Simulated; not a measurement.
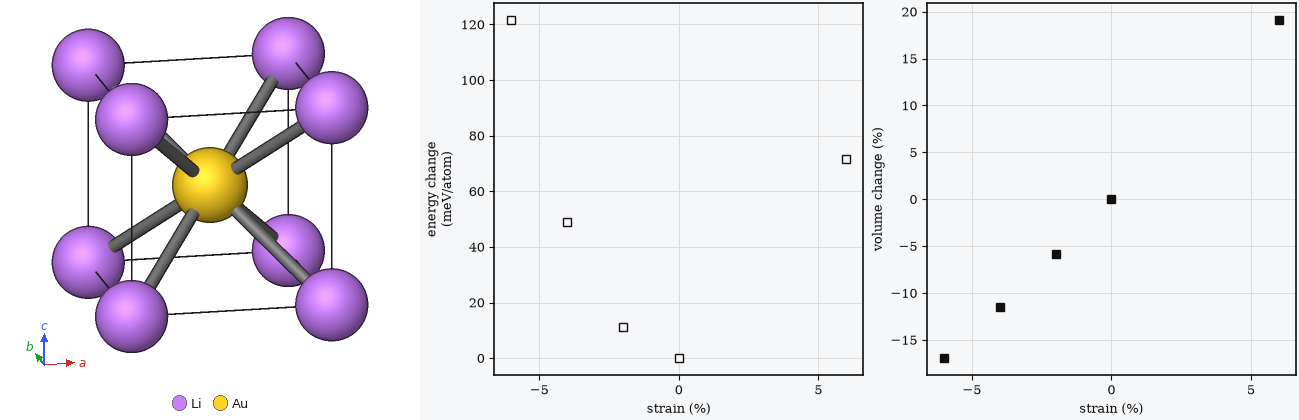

The plot gives the computed energy change and volume change against strain for LiAu, space group Pm-3m (No. 221). The cell is drawn beside the plot.

Cell as given: a = 3.090 Å, b = 3.090 Å, c = 3.090 Å, α = 90.00°, β = 90.00°, γ = 90.00°; 2 atoms.

Method: energy, stress and cell of a relaxed crystal along a series of strains, atoms and what the cell freedom names relaxed within the symmetry; plane waves with PAW datasets, Γ-centred k mesh; energies extrapolated to zero smearing. Level: r2SCAN, no spin polarisation.

- wave cutoff: 500 eV
- k mesh: 14×14×14
- occupations: Gaussian
- smearing width: 0.1 eV
- strain kind: isotropic
- cell freedom: cell held, all vectors scaled

The points at strain 2 % and 4 % are left out of the plot. What values does the calculation give there?

| strain (%) | energy change (meV/atom) | volume change (%) |
| --- | --- | --- |
| 2 | 9 | 6.12 |
| 4 | 34 | 12.49 |

Time and hardware: 7 timed runs behind this (r2SCAN single point; inputs of 2 atoms) took 1.9 to 11 s of wall time each (median 2 s), on one thread (processor not recorded). The program was a development build.
